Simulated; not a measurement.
This input was run:

```
crystal:
  lattice:
    - [5.8745997985, -2.0553094408, -0.0053852392]
    - [5.8745997985, 2.0553094408, -0.0053852392]
    - [-1.6050952265, 0.0, 4.272032049]
  atoms:
    - { symbol: In, position: [0.8858004616, 0.8858004616, 0.0290623419] }
    - { symbol: In, position: [0.1141995384, 0.1141995384, 0.9709376581] }
    - { symbol: Se, position: [0.6547072583, 0.6547072583, 0.6374291183] }
    - { symbol: Se, position: [0.3452927417, 0.3452927417, 0.3625708817] }
basis:
  ecutwfc: 420
kpoints:
  mp_grid: { grid: [8, 8, 6] }
hamiltonian:
  xc: pbesol
scf:
  occupations: { method: gaussian, width: 0.01 }
  n_extra_bands: 16
output:
  eigenvalues: true
  optics: { e_range: [0, 14], sigma: 0.1, nscf_kmesh: { grid: [12, 12, 10] } }
checkpoint:
  read: start.run
  write: ck
  compress: false
  write_wavefunctions: false
  write_every: 100000
```

Launched with:
```bash
dft run input.yaml --threads 4 --pin off --max-ram 12288MiB --backend cpu --events-out ev --progress --plain --runs-dir out
```

What does the optical spectrum look like?

The smallest direct gap is 1.03 eV; Im ε reaches a twentieth of its peak at about 1.1 eV. The most prominent peaks of Im ε (xx) lie at 2.7 eV (34). For yy they lie at 3.5 eV (21). For zz they lie at 3.0 eV (17) and 4.1 eV (16). All three diagonal components differ: the response is biaxial. It absorbs visible light at this level: direct transitions start below the visible range, in the infrared (semilocal gaps are too small, so the true onset lies higher).

Independent particles: no excitons or local fields.

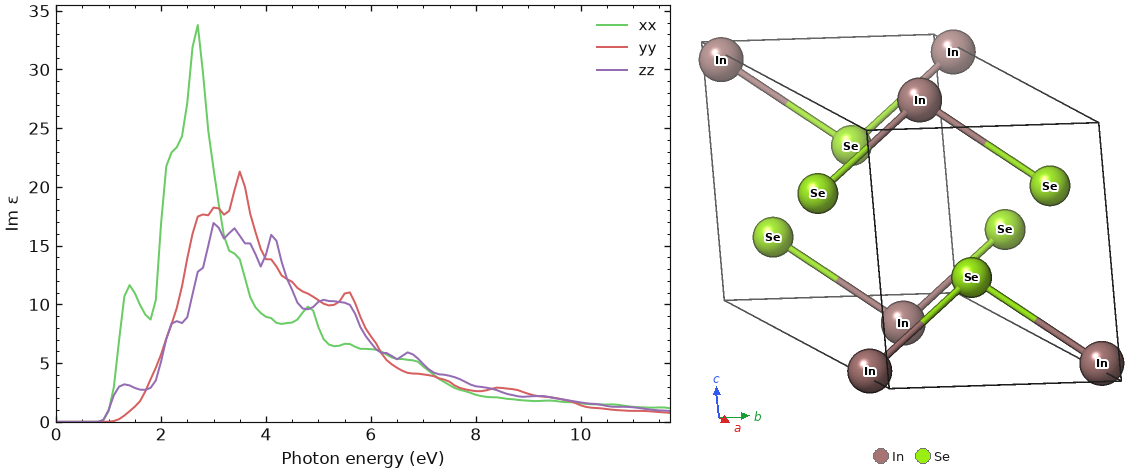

Imaginary part of the dielectric function from interband transitions, 12×12×10 mesh, 0.1 eV broadening. The structure is drawn too.

Run time: the PBEsol single point behind this (4 atoms in its input) needed 5.5 min of wall time on 4 threads of Intel Xeon at 2.5 GHz (Skylake/Cascade Lake), with a peak memory of 5.1 GiB. The host was shared, so the time is rough. The program was a development build.
